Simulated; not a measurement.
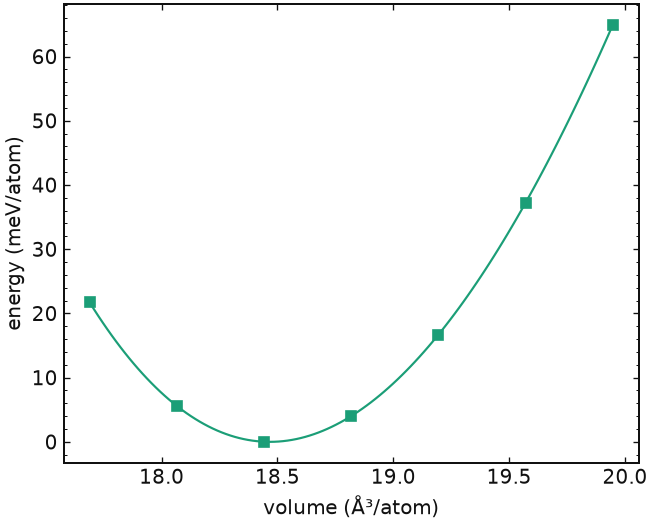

The picture above shows the energy against volume for Ta, space group P6_3/mmc (No. 194).

The given structure:
```cif
data_structure
_symmetry_space_group_name_H-M 'P 1'
_symmetry_Int_Tables_number 1
_cell_length_a 2.9004
_cell_length_b 2.9004
_cell_length_c 5.1663
_cell_angle_alpha 90.000
_cell_angle_beta 90.000
_cell_angle_gamma 120.000
_cell_volume 37.64
loop_
_atom_site_label
_atom_site_type_symbol
_atom_site_fract_x
_atom_site_fract_y
_atom_site_fract_z
_atom_site_occupancy
Ta1 Ta 0.33333 0.66667 0.25000 1
Ta2 Ta 0.66667 0.33333 0.75000 1
```

Method: plane-wave DFT, no spin polarisation; energies at scaled volumes of the given cell, shape and fractions fixed, counted from the fit's minimum, third-order Birch-Murnaghan fit. Level: r2SCAN.

| setting | value |
| --- | --- |
| k mesh | 11×11×5 |
| occupations | Fermi–Dirac |
| smearing width | 0.05 eV |
| potentials | built-in PAW |
| wave cutoff | 500 eV |
| density cutoff | 2000 eV |

This calculation gives: equilibrium volume 18.47 Å³/atom and bulk modulus 198 GPa.

Now the level changes from r2SCAN to PBEsol. The second calculation uses wave cutoff 420.0 eV. Predict the effect.

The equilibrium volume falls from 18.47 to 18.10 Å³/atom (−2.0 %) and the bulk modulus rises from 198 to 204 GPa (+3.0 %).

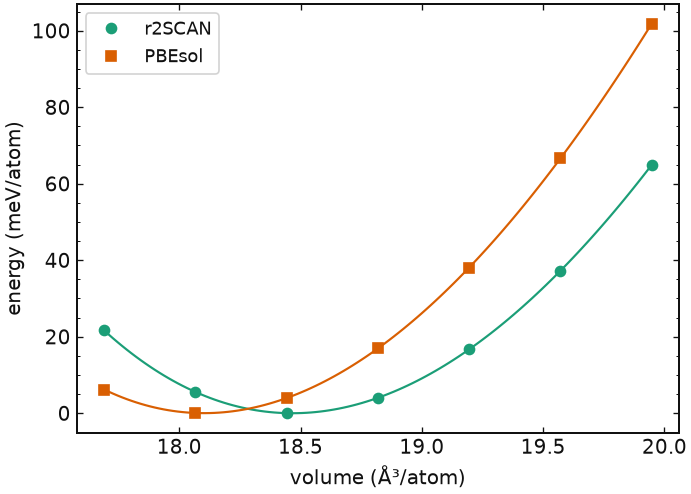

The two results together.

For both, limits of the calculation: the atomic fractions, and in a volume scan the shape, are frozen while scaling, which makes layered, chain and framework solids too stiff.

V0 and the bulk modulus come from third-order Birch–Murnaghan fits.

Wall-clock times with 2 atoms in the input: PBEsol single point (7 runs), 5.2 to 7.3 s each; r2SCAN single point (7 runs), 10 to 18 s each; PBEsol equation of state, 44 s; r2SCAN equation of state, 1.8 min. They ran on 2 threads of Intel Xeon at 2.5 GHz (Skylake/Cascade Lake). This isn't a like-for-like benchmark. The hosts were shared, so the times are rough. The program was a development build.
